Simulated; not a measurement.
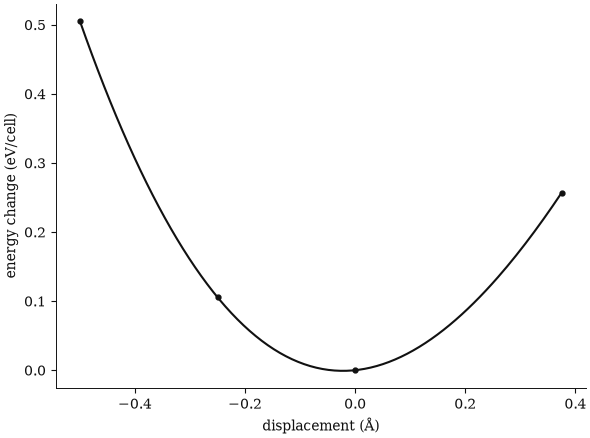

The picture above shows the energy change against displacement for NaHF₂, space group R-3m (No. 166).

Starting cell:
```yaml
crystal:
  lattice:
    - [1.72845, 0.99792, 4.63887]
    - [-1.72845, 0.99792, 4.63887]
    - [0.00000, -1.99584, 4.63887]
  atoms:
    - { symbol: Na, position: [0.00000, 0.00000, 0.00000] }
    - { symbol: H, position: [0.50000, 0.50000, 0.50000] }
    - { symbol: F, position: [0.41000, 0.41000, 0.41000] }
    - { symbol: F, position: [0.59000, 0.59000, 0.59000] }
```

How it was computed, with an electronic-structure code: all atoms of one element of a crystal moved along a line, all else fixed, by plane-wave density functional theory with PAW datasets, free energies less that of the undisturbed cell, pressure positive in compression; scalar-relativistic. Level: LDA, no spin polarisation.

```
       setting                                        value
   wave cutoff                                       420 eV
        k mesh                                        9×9×9
   occupations                                     Gaussian
smearing width                                      0.05 eV
       k shift                       (0, 0, 0) (mesh steps)
         start                                     as given
 moved element                                           Na
     direction  (0.7071, 0.7071, 0) (Cartesian unit vector)
```

From this curve and the settings, what does the calculation give for the force along the direction (sum over moved atoms), pressure and gap on the k mesh at the same points?

The force along the direction (sum over moved atoms) falls from 2.47 eV/Å at displacement −0.500 Å to −1.56 eV/Å at 0.375 Å, and changes sign near 0.00 Å. The pressure goes from −0.994 GPa at displacement −0.500 Å to −3.783 GPa at 0.375 Å, not monotonically, with a low of −7.032 GPa at 0.000 Å. The gap on the k mesh stays open and runs from 6.370 eV at displacement −0.500 Å to 6.366 eV at 0.375 Å, with its least value, 6.359 eV, at 0.000 Å.

```
displacement (Å)  force along the direction (sum over moved atoms) (eV/Å)  pressure (GPa)  gap on the k mesh (eV)
          -0.500                                                     2.47          -0.994                   6.370
          -0.250                                                     0.90          -5.635                   6.362
           0.000                                                     0.00          -7.032                   6.359
           0.375                                                    -1.56          -3.783                   6.366
```

Caveats: odd k mesh can miss points on the zone edge; reference crystal is not relaxed.

Time and hardware: 4 of the runs behind this (LDA single point; inputs of 4 atoms) needed 1.9 to 18 s of wall time each, on one thread (processor not recorded). The program was a development build.
